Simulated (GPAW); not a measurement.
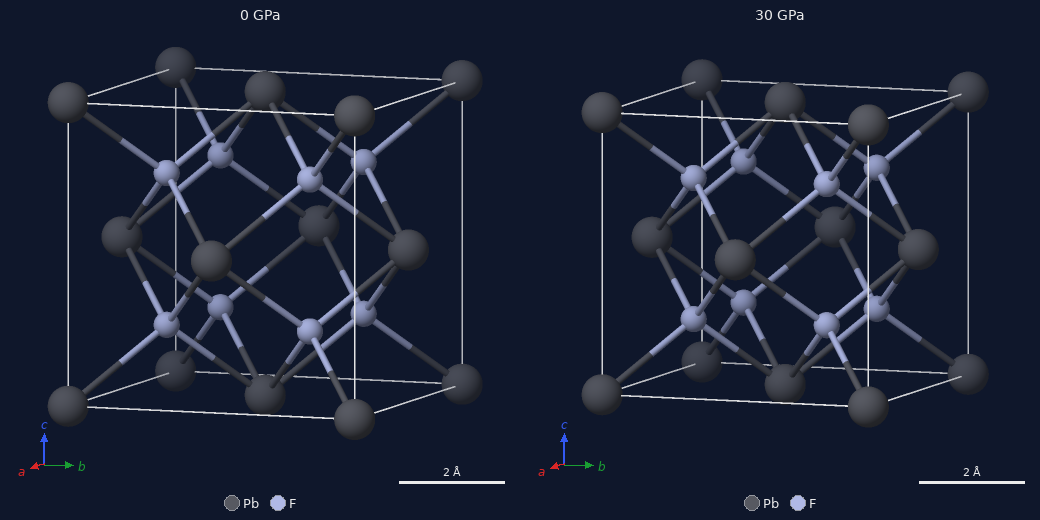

PbF₂, fluorite (CaF₂ type), space group Fm-3m (No. 225), relaxed (cell and atoms) under a series of hydrostatic pressures; the conventional cell is drawn at the lowest and the highest, to one scale (sticks follow a distance rule). The start was a structure as deposited in the Crystallography Open Database.

Alike in all runs: GPAW 26.7.0; functional PBEsol; potentials PAW data sets generated in the run's folder for this functional; cutoff 800 eV; k mesh 8 × 8 × 8 on the run's cell of 3 atoms; occupations fermi-dirac, width 0.05 eV; no spin polarisation; no spin-orbit coupling.

| pressure (GPa) | volume (Å³/atom) | a (Å) | gap (eV) |
| --- | --- | --- | --- |
| 0.1 | 16.764 | 5.859 | 4.22 |
| 2.0 | ? | ? | ? |
| 4.9 | 15.912 | 5.758 | 4.19 |
| 10.0 | 15.219 | 5.674 | 4.15 |
| 20.0 | 14.210 | 5.545 | 4.08 |
| 30.1 | 13.456 | 5.445 | 3.95 |

**What equation of state do the given rows imply, and what volume does it predict for the missing row?**

The fit gives V0 = 16.79 Å³/atom, B0 = 81 GPa and B0′ = 4.7, which puts the volume at 2.0 GPa at 16.40 Å³/atom. The run gave volume 16.404 Å³/atom; a 5.817 Å; gap 4.21 eV.

**How does the gap move over the whole range?**

It narrows from 4.22 to 3.95 eV.

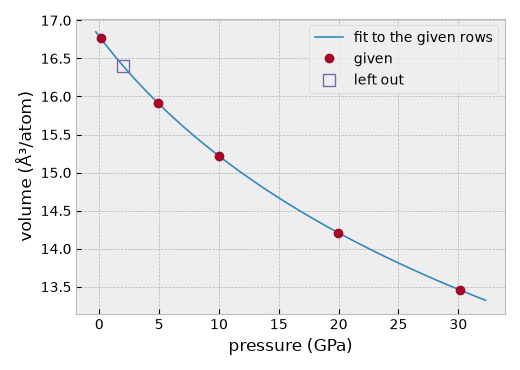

Volume against pressure, with the fit. The structure was kept in its own symmetry, so a change to another phase within this range wouldn't be seen. Gaps are the least found on the k-mesh, which can miss the band edges.

Caveat: later steps reuse the first step's grids; spin-orbit coupling is left out, which shifts the gaps of compounds of heavy elements.

Cost: 6 timed runs behind this (PBEsol cell relaxation; inputs of 3 atoms) took 1.9 to 3.1 min of wall time each (median 2.5 min), on one thread of Arm Neoverse V1. The hosts were shared with other jobs.
